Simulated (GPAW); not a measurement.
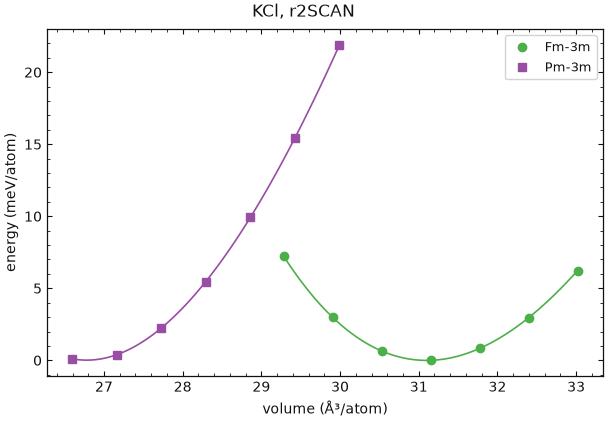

The plot gives the computed energy against volume, with one curve for each structure, for KCl. Each energy curve has its own zero, so the curves don't rank the structures.

Computed with GPAW 26.7.0: PAW DFT in plane waves, on a grid or in atomic orbitals, no spin polarisation; energies at scaled volumes of the given cell, shape and fractions fixed, counted from the fit's minimum, third-order Birch-Murnaghan fit. Level: r2SCAN.

| setting | value |
| --- | --- |
| k mesh | 7×7×7 |
| occupations | Fermi–Dirac |
| smearing width | 0.05 eV |
| potentials | GPAW PAW data sets (gpaw data 1.2.1) |
| wave cutoff | 600 eV |

### Order the curves by fitted equilibrium volume, smallest first.

Pm-3m 26.780, Fm-3m 31.101 Å³/atom.

### Order the curves by fitted bulk modulus, smallest first.

Fm-3m 19.2, Pm-3m 22.8 GPa.

Note: the fit and the printed pressures may not fully agree, or the minimum may lie near the end of the range.

Of two timed runs behind this (r2SCAN equation of state; inputs of 2 atoms), the shorter took 3.7 min of wall time and the longer 4.5 min, on one thread of Intel Xeon Platinum 8488C (Sapphire Rapids). The hosts were shared with other jobs.
